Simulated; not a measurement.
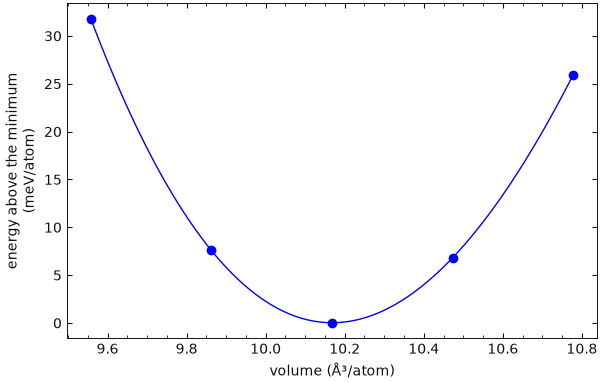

The plot gives the computed energy above the minimum against volume.

Method: third-order Birch-Murnaghan fit to density functional energies at scaled volumes of the given relaxed cell, shape and atoms relaxed at each volume (as far as symmetry leaves them free); energies count from the fitted minimum; plane waves with PAW datasets, Γ-centred k mesh. Level: PBE, no spin polarisation.

Question: For which of these solids was it computed?
A. NaCl, Fm-3m (No. 225)
B. TiC, Fm-3m (No. 225)
C. Pd, Fm-3m (No. 225)

Answer: B, TiC: energy above the minimum from 0.0 meV/atom to 31.8 meV/atom, V0 10.17 Å³/atom, B0 250 GPa. The others give: NaCl, energy above the minimum from 0.0 meV/atom to 7.1 meV/atom, V0 23.1 Å³/atom, B0 23.6 GPa; Pd, energy above the minimum from 0.0 meV/atom to 32.5 meV/atom, V0 15.31 Å³/atom, B0 169 GPa.

Wall times, where recorded: PBE single point (12 runs), 1.1 to 5.7 s each on one thread; PBE cell relaxation (3 runs), 2.2 to 6.7 s each on 1 to 4 threads. They ran on various Intel Xeon processors. Each time covers all that its run computed. The hosts were shared, and the program was a development build.
